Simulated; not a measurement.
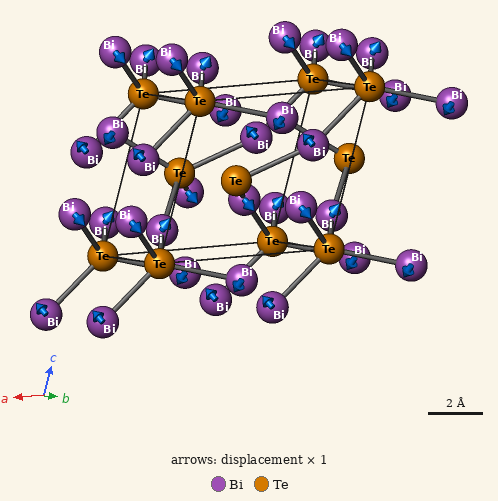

This is a relaxation of crystalline Bi2Te (set up in I-42d). The starting structure is drawn; blue arrows show the displacements (the part carried along by the change of the cell is left out), at their true length.

Style: ball-and-stick. Shown: the cell of the calculation, from a free direction.

Theory: DFT r2SCAN, scalar-relativistic, plane waves, PAW. (plane-wave cutoff 500 eV; k-point mesh 8 × 8 × 8; occupations gaussian; smearing width 0.1 eV; no spin polarisation; cell and atoms relaxed; force threshold 0.005 eV/Å; at most 80 steps)

Question: Atoms of which element are displaced furthest, and by how much?

Answer: Bismuth: up to 0.64 Å, against 0.00 Å for tellurium.

Question: What did the optimiser do to the structure, and how much energy did it gain?

Answer: The largest moves relative to the cell, 0.64 Å, are those of Bi atoms. Te stays in place. The volume changes by +4.1 %, with a = b = c 6.496 → 6.625 Å (+2.0 %), α 103.8° → 102.6°, β 103.8° → 102.6°, γ 121.5° → 124.3°. Among the contacts that change: Bi–Te 3.173 → 3.111 Å. Bond angles that change, for instance: Te–Bi–Te 157.4° → 180.0°. The space group (tolerance 0.01 Å) goes from I-42d (No. 122) to I4_1/amd (No. 141). After 5 accepted moves (6 points after the start) the energy has fallen by 0.327 eV per cell of the calculation. The largest force component goes from 0.29 to under 0.0001 eV/Å. The pressure goes from −0.90 to 0.01 GPa. The SCF was repeated once at an unchanged geometry on a basis and grid sized afresh for the cell, which shifted the energy by 1.6 meV per cell of the calculation at most.
